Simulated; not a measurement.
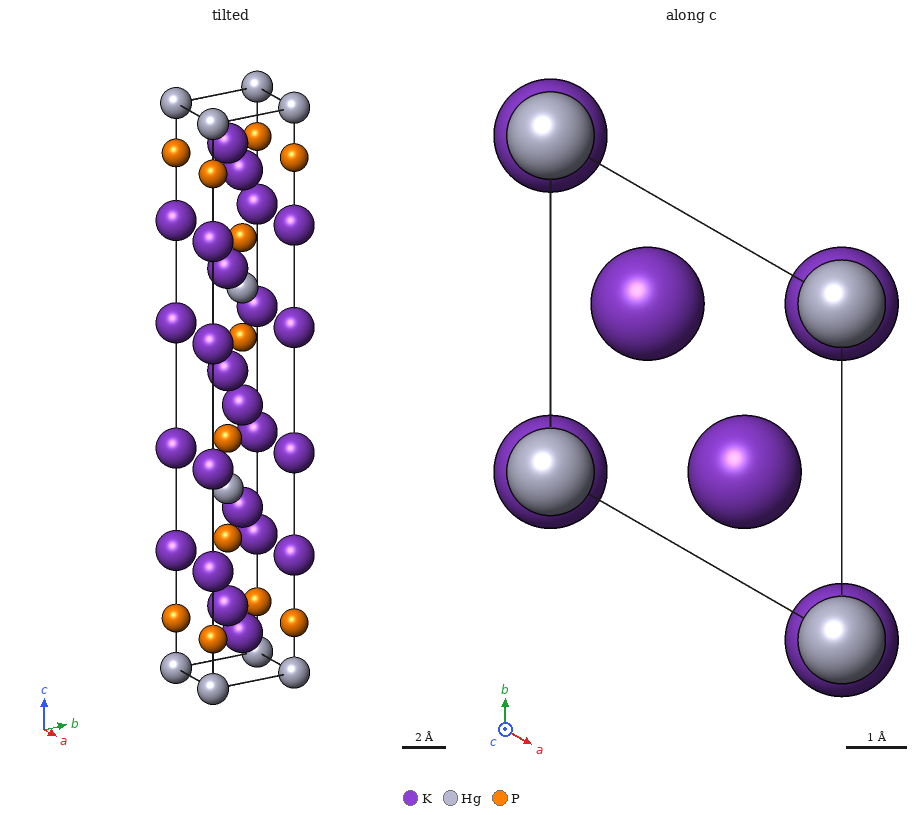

Shown here is a spheres-only view of the crystal, taken slightly off an axis and along the c axis. Thin lines show the conventional unit cell, with boundary atoms drawn in all their periodic places.

Edges and angles: a = 5.637 Å, b = 5.637 Å, c = 26.814 Å, α = 90.00°, β = 90.00°, γ = 120.00°.

### Determine the stoichiometry.

K$_{4}$HgP$_{2}$. The cell holds 12 K, 3 Hg, 6 P, counting shared atoms by their share.

### What are the crystal system and the lattice centring?

Rhombohedral (trigonal R) lattice; the crystal system is trigonal.

Provenance: a structure as deposited in the Crystallography Open Database, scaled to 98.2 % of the listed volume; not relaxed. The program was used for an electronic-structure calculation on it.

The run behind this (7 atoms in its input) took 67 s on one thread (processor not recorded). The program was a development build.
